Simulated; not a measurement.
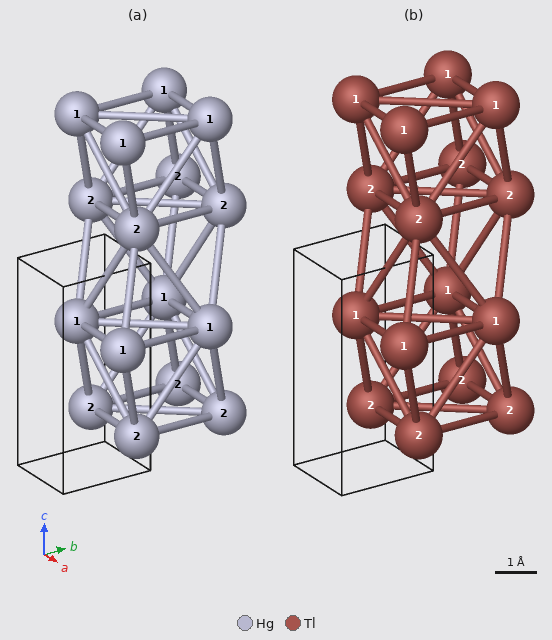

Left: solid Hg (set up in P6_3/mmc). Right: the same structure after one change, at the same scale. The picture is a ball-and-stick view of the cell of the calculation, repeated 2 × 2 × 2 with one cell outlined, seen slightly off an axis.

All numbers below come from DFT PBE+D3(BJ), scalar-relativistic, plane waves, PAW. Set-up: plane-wave cutoff 420 eV; k-point mesh 15 × 15 × 8; occupations gaussian; smearing width 0.1 eV; no spin polarisation.

Question: What distinguishes the right structure from the left one?

Answer: Every mercury atom is replaced by thallium, which gives Tl. Cell and atoms are relaxed again (to zero pressure within 0.1 GPa, forces under 0.01 eV/Å).

Question: And its effect?

Answer: The volume per atom goes from 25.72 to 29.59 Å³. Cell: a = b 3.352 → 3.523 Å (+5.1 %), c 5.286 → 5.507 Å (+4.2 %). Volume +15.1 %. The space group stays P6_3/mmc (No. 194).

Of two of the runs behind this (PBE+D3(BJ) cell relaxation; inputs of 2 atoms), the shorter took 15 s of wall time and the longer 28 s, on one thread of Arm Neoverse V1 or Arm Neoverse V2. The hosts were shared with other jobs. The program was a development build.
